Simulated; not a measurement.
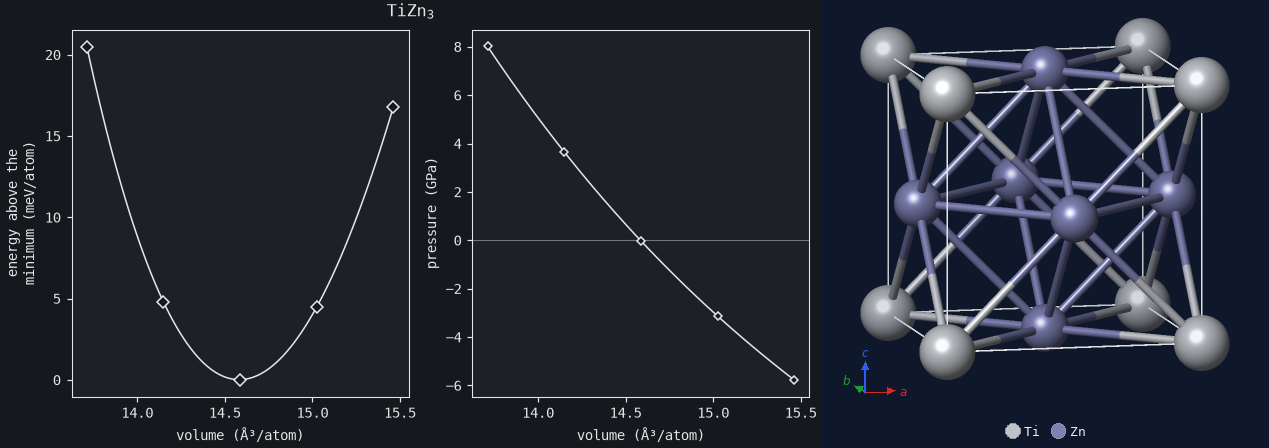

How it was computed, with an electronic-structure code: third-order Birch-Murnaghan fit to density functional energies at scaled volumes of the given relaxed cell, shape and atoms relaxed at each volume (as far as symmetry leaves them free); energies count from the fitted minimum; plane waves with PAW datasets, Γ-centred k mesh. Level: r2SCAN, no spin polarisation.

| setting | value |
| --- | --- |
| wave cutoff | 500 eV |
| k mesh | 10×10×10 |
| occupations | Gaussian |
| smearing width | 0.1 eV |

Cell as given: a = 3.879 Å, b = 3.879 Å, c = 3.879 Å, α = 90.00°, β = 90.00°, γ = 90.00°; 4 atoms.

Energy above the minimum and pressure against volume for TiZn₃, space group Pm-3m (No. 221). The conventional cell is drawn beside the plot.

A third-order Birch–Murnaghan fit gives V0 = 14.58 Å³/atom, B0 = 113 GPa and B′ = 4.6. The energy above the minimum is 20.5 meV/atom at volume 13.712 Å³/atom and 16.8 meV/atom at 15.462 Å³/atom; the lowest computed point is at volume 14.587 Å³/atom (0.0 meV/atom). The pressure falls from 8.01 GPa at volume 13.712 Å³/atom to −5.77 GPa at 15.462 Å³/atom, and changes sign near 14.58 Å³/atom. The solid is metallic at every point.

Limits of the calculation: no spin polarisation, a magnetic state may lie lower.

Input of one of the runs behind the figure:
```
crystal:
  lattice:
    - [3.9170074324, 0.0, 0.0]
    - [0.0, 3.9170074324, 0.0]
    - [0.0, 0.0, 3.9170074324]
  atoms:
    - { symbol: Ti, position: [0.0, 0.0, 0.0] }
    - { symbol: Zn, position: [0.0, 0.5, 0.5] }
    - { symbol: Zn, position: [0.5, 0.0, 0.5] }
    - { symbol: Zn, position: [0.5, 0.5, 0.0] }
basis:
  ecutwfc: 500
kpoints:
  mp_grid: { grid: [10, 10, 10] }
hamiltonian:
  xc: r2scan
scf:
  occupations: { method: gaussian, width: 0.1 }
output:
  forces: true
  stress: true
  eigenvalues: true
```

Launched with:
```bash
dft run input.yaml --threads 1 --pin off --max-ram 2560MiB --backend cpu --events-out ev --progress --plain --runs-dir out
```

Wall times with 4 atoms in the input, where recorded: r2SCAN single point (4 runs), 13 to 17 s each; r2SCAN cell relaxation, 64 s. They ran on one thread of Intel Xeon Platinum 8259CL (Skylake/Cascade Lake). Each time covers all that its run computed. The hosts were shared with other jobs. The program was a development build.
